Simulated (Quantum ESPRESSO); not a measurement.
Run report: CdS, fields calculation

- system: CdS (P1, 2 atoms in the cell)
- method: Kohn-Sham DFT of a periodic cell, WC with D2, SG15 PBE 1.2 (Quantum ESPRESSO 7.5)

The structure derives from an entry of the Crystallography Open Database. The run did not end well.

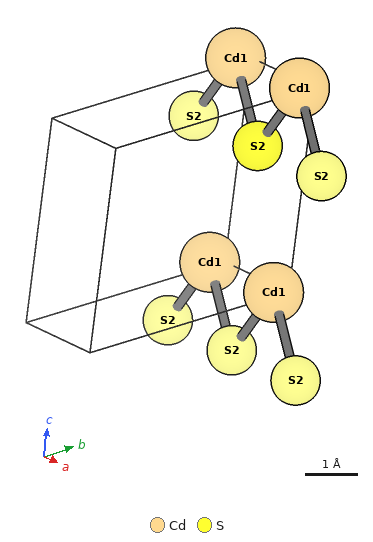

Figure 1. The structure (ball-and-stick view of the cell of the calculation, set on other vectors, seen at an oblique angle; neighbours outside the cell are drawn fainter; atoms are numbered from 1 in the order of the input). An atom can appear more than once, as a periodic image. Near neighbours in the periodic cell (some may lie outside the picture): Cd has 2 S at 2.11 to 2.39 Å; S has 2 Cd at 2.11 to 2.39 Å.

**The input**
```
&CONTROL
  calculation = 'scf'
  prefix = 'pwscf'
  outdir = './tmp'
  pseudo_dir = './pseudo'
  tprnfor = .true.
  tstress = .true.
  disk_io = 'low'
/
&SYSTEM
  ibrav = 0
  nat = 2
  ntyp = 2
  ecutwfc = 70
  nbnd = 20
  input_dft = 'wc'
  occupations = 'smearing'
  smearing = 'mp'
  degauss = 0.00999582
  vdw_corr = 'grimme-d2'
/
&ELECTRONS
  conv_thr = 1d-05
  electron_maxstep = 120
  mixing_beta = 0.5
/
ATOMIC_SPECIES
Cd   112.4140 Cd_ONCV_PBE-1.2.upf
S     32.0600 S_ONCV_PBE-1.2.upf
CELL_PARAMETERS angstrom
   0.1724927500    3.2023413100    2.7851586700
   3.3277961600   -0.3185737700    3.2762251900
   2.6669097000    3.0325213700    0.3423126900
ATOMIC_POSITIONS angstrom
Cd     0.1952713955    0.1757605547    0.1593350685
S      4.4301275620    4.2614561278    4.6434373440
K_POINTS automatic
12 10 14 0 0 0
```

Run on 1 thread of Intel Xeon @ 2.50GHz (Skylake/Cascade Lake), 16 GiB of memory available, shared host.

Command:
```bash
OMP_NUM_THREADS=1 pw.x -in pw.in > pw.out
```

**Output**
```
This program is part of the open-source Quantum ESPRESSO suite
     for quantum simulation of materials; please cite
         "P. Giannozzi et al., J. Phys.:Condens. Matter 21 395502 (2009);
         "P. Giannozzi et al., J. Phys.:Condens. Matter 29 465901 (2017);
         "P. Giannozzi et al., J. Chem. Phys. 152 154105 (2020);
          URL
     in publications or presentations arising from this work. More details at

     IMPORTANT: XC functional enforced from input :
     Exchange-correlation= WC
                           (   1   4  11   4   0   0   0)
     Any further DFT definition will be discarded
     Please, verify this is what you really want

     G-vector sticks info
     --------------------
     sticks:   dense  smooth     PW     G-vecs:    dense   smooth      PW
     Sum        1425    1425    443                28365    28365    4963

     Using Slab Decomposition

     bravais-lattice index     =            0
     lattice parameter (alat)  =       8.0267  a.u.
     unit-cell volume          =     358.1521 (a.u.)^3
     number of atoms/cell      =            2
     number of atomic types    =            2
     number of electrons       =        26.00
     number of Kohn-Sham states=           20
     kinetic-energy cutoff     =      70.0000  Ry
     charge density cutoff     =     280.0000  Ry
     scf convergence threshold =      1.0E-05
     mixing beta               =       0.5000
     number of iterations used =            8  plain     mixing
     Exchange-correlation= WC
                           (   1   4  11   4   0   0   0)

     celldm(1)=   8.026744  celldm(2)=   0.000000  celldm(3)=   0.000000
     celldm(4)=   0.000000  celldm(5)=   0.000000  celldm(6)=   0.000000

     crystal axes: (cart. coord. in units of alat)
               a(1) = (   0.040610   0.753923   0.655706 )
               a(2) = (   0.783459  -0.075001   0.771317 )
               a(3) = (   0.627867   0.713943   0.080590 )

     reciprocal axes: (cart. coord. in units 2 pi/alat)
               b(1) = ( -0.803875  0.608112  0.875660 )
               b(2) = (  0.588231 -0.589742  0.641647 )
               b(3) = (  0.910686  0.696553 -0.857290 )

     PseudoPot. # 1 for Cd read from file:
     Cd_ONCV_PBE-1.2.upf
     Pseudo is Norm-conserving, Zval = 20.0
     Generated using ONCVPSP code by D. R. Hamann
     Using radial grid of  602 points,  6 beta functions with:
                l(1) =   0
                l(2) =   0
                l(3) =   1
                l(4) =   1
                l(5) =   2
                l(6) =   2

     PseudoPot. # 2 for S  read from file:
     S_ONCV_PBE-1.2.upf
     Pseudo is Norm-conserving, Zval =  6.0
     Generated using ONCVPSP code by D. R. Hamann
     Using radial grid of  602 points,  4 beta functions with:
                l(1) =   0
                l(2) =   0
                l(3) =   1
                l(4) =   1

     atomic species   valence    mass     pseudopotential
     Cd               20.00   112.41400     Cd( 1.00)
     S                 6.00    32.06000     S ( 1.00)

     No symmetry found

   Cartesian axes

     site n.     atom                  positions (alat units)
         1        Cd     tau(   1) = (   0.0459725   0.0413791   0.0375121  )
         2        S      tau(   2) = (   1.0429793   1.0032692   1.0931985  )

     -------------------------------------------------
     Parameters for Dispersion (Grimme-D2) Correction:
     -------------------------------------------------
       atom      VdW radius       C_6

        Cd         3.097        855.833
        S          3.180        193.230

     number of k points=   844  Methfessel-Paxton smearing, width (Ry)=  0.0100

     Number of k-points >= 100: set verbosity='high' to print them.

     Dense  grid:    28365 G-vectors     FFT dimensions: (  45,  48,  45)

     Initial potential from superposition of free atoms

     starting charge      25.9552, renormalised to      26.0000
     Starting wfcs are random

     Self-consistent Calculation

     iteration #  1     ecut=    70.00 Ry     beta= 0.50
     Davidson diagonalization with overlap
     ethr =  1.00E-02,  avg # of iterations =  9.3

     Threshold (ethr) on eigenvalues was too large:
     Diagonalizing with lowered threshold

     Davidson diagonalization with overlap
     ethr =  8.41E-04,  avg # of iterations =  1.5

     total energy              =    -331.09386822 Ry
     estimated scf accuracy    <       0.20876615 Ry

     iteration #  2     ecut=    70.00 Ry     beta= 0.50
     Davidson diagonalization with overlap
     ethr =  8.03E-04,  avg # of iterations =  2.1

     total energy              =    -331.15627268 Ry
     estimated scf accuracy    <       0.02853964 Ry

     iteration #  3     ecut=    70.00 Ry     beta= 0.50
     Davidson diagonalization with overlap
     ethr =  1.10E-04,  avg # of iterations =  2.5

     total energy              =    -331.16096456 Ry
     estimated scf accuracy    <       0.00149507 Ry

     iteration #  4     ecut=    70.00 Ry     beta= 0.50
     Davidson diagonalization with overlap
     ethr =  5.75E-06,  avg # of iterations =  5.0

     total energy              =    -331.16113000 Ry
     estimated scf accuracy    <       0.00006980 Ry

     iteration #  5     ecut=    70.00 Ry     beta= 0.50
     Davidson diagonalization with overlap
```

**Outcome**

```csv
quantity,value
outcome,stopped at the time limit
space group (tolerance 0.01 Å),P1 (1)
wall time,13 min
peak memory,0.96 GiB
```

**What went wrong**

Settings noted for this run: k set to [12, 10, 14] (from [8, 7, 9]); conv_thr set to 1e-05. The run was cut off by its time limit, so the output is incomplete. Further notes kept with the run: potentials made for another functional; D2 scale of PBE kept for another functional. Points of doubt noted for this run: d2 scale of pbe kept for another functional; potentials made for another functional.
